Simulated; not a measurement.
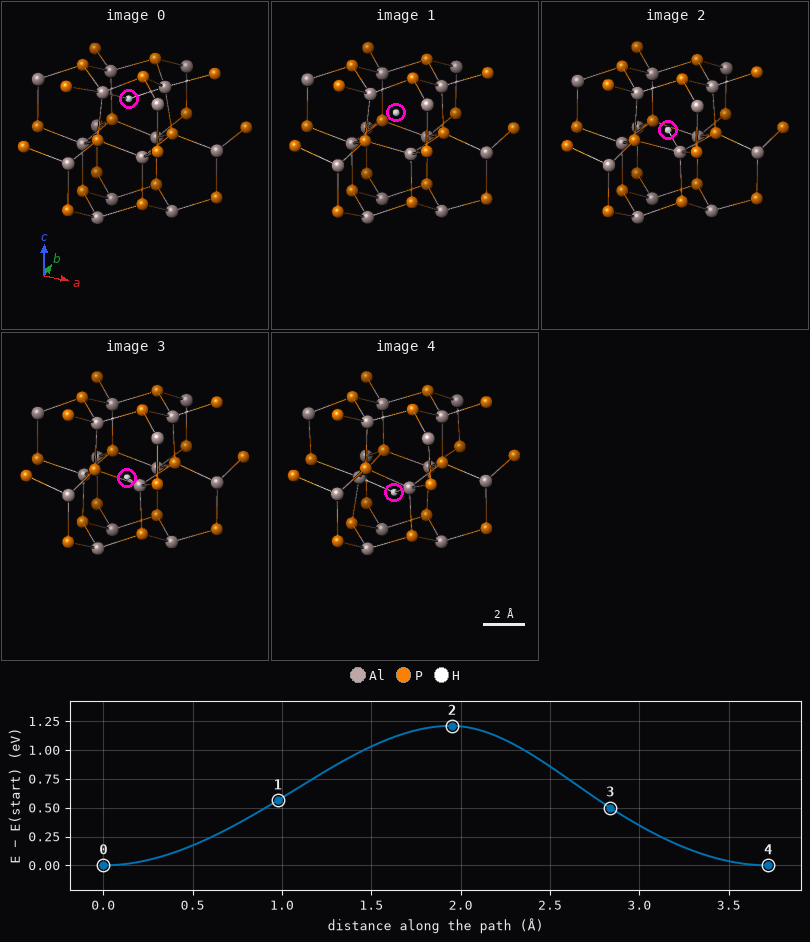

A search for the minimum-energy path of a defect cell of composition Al16P16H (cell charge −1) (33 atoms in the cell) by the nudged elastic band. Images are numbered from 0 (start) to 4 (end). A ball-and-stick model of the atoms within 5.8 Å of the middle of the path, seen slightly off an axis. The moving atom is ringed, with any periodic copies. Bonds to atoms that aren't drawn are left out.

These are results of DFT PBEsol, scalar-relativistic, plane waves, PAW, not measurements. Set-up: plane-wave cutoff 420 eV; k-point mesh 2 × 2 × 2; Gaussian smearing 0.02 eV; 3 movable images; climbing image.

**What happens along the path, and what is the barrier?**

The two ends have the same energy, and the highest point, image 2, lies 1.21 eV above the start. The H atom travels furthest, 3.18 Å from end to end, along −c, on a path that bends up to 0.13 Å away from the straight line. At the highest image its nearest neighbour (Al) is 1.86 Å away, against 1.89 Å at the start, and the surrounding atoms stand up to 0.27 Å off the mean of their end positions. The band converged in 16 iterations. The largest component of the band force went from 0.74 to 0.027 eV/Å. The climbing image converged on the top of the path. Its curvatures weren't checked.

Limits of the set-up: the periodic images lie only 7.7 Å apart, so the values are limited by the cell's size; the cell is charged, on a uniform background, and energies carry no finite-size correction.

A run of the PBEsol path search behind this (33 atoms in its input) took 4.6 min on 4 threads of Intel Xeon Platinum 8488C (Sapphire Rapids), with a peak memory of 3 GiB. Command: `dft run input.yaml --threads 4 --pin off --max-ram 8192MiB --backend cpu --events-out ev --progress --plain --runs-dir out`. The host was shared, and the program was a development build.
